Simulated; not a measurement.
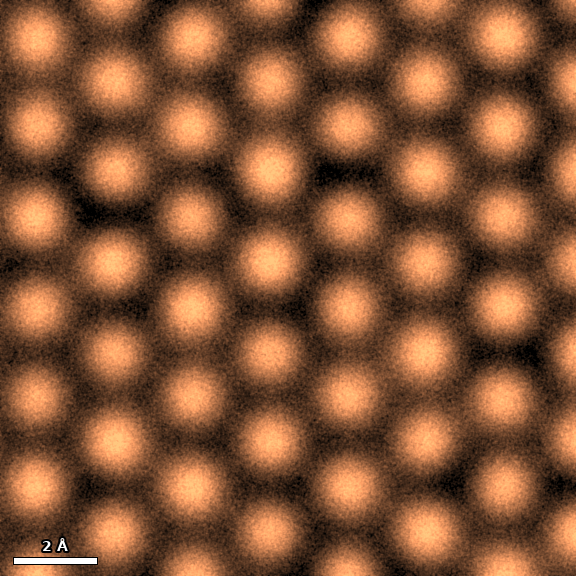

An image along [111] of one of the structures below (computed or model cells, partly hypothetical, each in its standard cell). Simulation: incoherent imaging, intensity Z^1.7 per atom, probe width 1.30 Å, thin sample. The probe carries 25 % of its weight in a tail 2.5 times as wide. The display is stretched by a gamma of 0.8; percentages refer to the linear signal. Shot noise and the speckle of an amorphous layer were added.

A. Ru
Space group Fm-3m (No. 225). a = 3.811 Å, b = 3.811 Å, c = 3.811 Å, α = 90.00°, β = 90.00°, γ = 90.00°
```csv
atom,site,symmetry,x,y,z
Ru,4a,m-3m,0.0000,0.0000,0.0000
```

B. Ru
Space group P6/mmm (No. 191). a = 4.290 Å, b = 4.290 Å, c = 2.698 Å, α = 90.00°, β = 90.00°, γ = 120.00°
| atom | site | symmetry | x | y | z |
| --- | --- | --- | --- | --- | --- |
| Ru | 1a | 6/mmm | 0.0000 | 0.0000 | 0.0000 |
| Ru | 2d | -6m2 | 0.3333 | 0.6667 | 0.5000 |

C. Ru
Space group P6_3/mmc (No. 194). a = 2.706 Å, b = 2.706 Å, c = 4.255 Å, α = 90.00°, β = 90.00°, γ = 120.00°
```json
{"atom": "Ru", "site": "2c", "symmetry": "-6m2", "x": "0.3333", "y": "0.6667", "z": "0.2500"}
```

D. Ru
Space group Fd-3m:1 (No. 227). a = 5.356 Å, b = 5.356 Å, c = 5.356 Å, α = 90.00°, β = 90.00°, γ = 90.00°
| atom | site | symmetry | x | y | z |
| --- | --- | --- | --- | --- | --- |
| Ru | 8b | -43m | 0.2500 | 0.2500 | 0.7500 |

**Which structure was imaged?**

D, Ru. Along [111] the projected cells are A 1.56 × 1.56 Å, 120°; B 2.28 × 3.89 Å, 107°; C 2.28 × 2.61 Å, 116°; D 2.19 × 2.19 Å, 120°. The image repeats as D does.

Structure D: the input geometry of an electronic-structure calculation (not necessarily at equilibrium); the starting structure was generated, so it need not be a known form of this composition.

Time and hardware: 4 timed runs behind this took 2.5 to 24 s of wall time each, on 2 to 4 threads of Arm Neoverse V1 (where recorded). Some hosts were shared with other jobs. The program was a development build.
